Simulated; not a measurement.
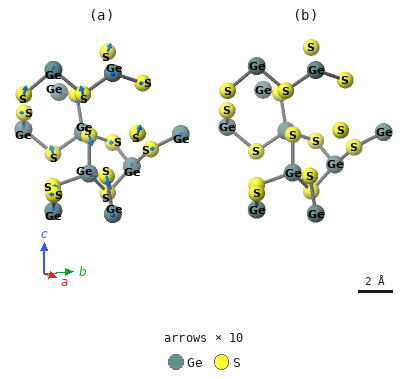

The structure of solid GeS2 (set up in Fdd2) before (left) and after (right) a relaxation, at one scale. The blue arrows give the displacements (the part carried along by the change of the cell is left out), magnified 10 times.

A ball-and-stick model of the atoms within 5.8 Å of the atom that moves most (axes of the conventional cell (4 times the calculation's cell)), seen slightly off an axis. Lengths and directions refer to the drawn axes.

Case: volume × 1.03, shape and atoms relaxed.

These are results of DFT PBE, scalar-relativistic, plane waves, PAW, not measurements.

The input:
```yaml
crystal:
  lattice:
    - [0.0, 11.6292433207, 4.1980699507]
    - [5.6132497141, 0.0, 4.1980699507]
    - [5.6132497141, 11.6292433207, 0.0]
  atoms:
    - { symbol: Ge, position: [-0.0173548067, -0.0173548067, 0.0173548067] }
    - { symbol: Ge, position: [0.2326451933, 0.2326451933, 0.2673548067] }
    - { symbol: Ge, position: [-0.0032194199, 1.0006632909, 0.2768442447] }
    - { symbol: Ge, position: [1.0006632909, -0.0032194199, 0.7257118843] }
    - { symbol: Ge, position: [0.5242881157, 0.9731557553, 0.2493367091] }
    - { symbol: Ge, position: [0.9731557553, 0.5242881157, 0.2532194199] }
    - { symbol: S, position: [0.1839981345, 0.1298405381, 0.9597106477] }
    - { symbol: S, position: [0.1298405381, 0.1839981345, 0.7264506798] }
    - { symbol: S, position: [0.5235493202, 0.2902893523, 0.1201594619] }
    - { symbol: S, position: [0.2902893523, 0.5235493202, 0.0660018655] }
    - { symbol: S, position: [0.6497306179, 1.0261015447, 0.3011692426] }
    - { symbol: S, position: [1.0261015447, 0.6497306179, 0.0229985948] }
    - { symbol: S, position: [0.2270014052, 0.9488307574, 0.2238984553] }
    - { symbol: S, position: [0.9488307574, 0.2270014052, 0.6002693821] }
    - { symbol: S, position: [0.7762554961, 0.6979846044, 0.4800617225] }
    - { symbol: S, position: [0.6979846044, 0.7762554961, 0.045698177] }
    - { symbol: S, position: [0.204301823, 0.7699382775, 0.5520153956] }
    - { symbol: S, position: [0.7699382775, 0.204301823, 0.4737445039] }
basis:
  ecutwfc: 420
kpoints:
  mp_grid: { grid: [6, 6, 6] }
hamiltonian:
  xc: pbe
scf:
  occupations: { method: gaussian, width: 0.02 }
output:
  forces: true
  stress: true
  eigenvalues: true
relax:
  adjacent_minimum: "off"
  f_tol: 0.01
  max_steps: 30
  cell: { stress_tol: 0.1, fix: [volume] }
```

Launched with:
```bash
dft run input.yaml --threads 4 --pin off --max-ram 10240MiB --backend cpu --events-out ev --progress --plain --runs-dir out
```

### Summarise the run.

The run was cut off at its time limit before it had confirmed the relaxation, so the last structure need not be the relaxed one. The largest moves relative to the cell, 0.078 Å, are those of S15, S16, S17 and S18. S15 goes along [2 0 −3]. By element the largest moves are S 0.078 Å, Ge 0.035 Å. The drawn cell changes at constant volume: a 11.226 → 11.075 Å (−1.3 %), b 23.258 → 23.155 Å (−0.4 %), c 8.396 → 8.549 Å (+1.8 %). Near-neighbour distances that change, for instance: Ge1–S11 2.275 → 2.254 Å, Ge1–S7 2.277 → 2.257 Å, Ge3–S13 2.271 → 2.252 Å. The space group stays Fdd2 (No. 43). The energy falls by 3.4 meV per atom in 3 geometry steps. The largest force component goes from 0.29 to 0.015 eV/Å. The pressure goes from −1.41 to −0.29 GPa. The run took 5.9 min on 4 threads of Intel(R) Xeon(R) Processor @ 2.70GHz, on a shared host, peak memory 2.7 GiB.
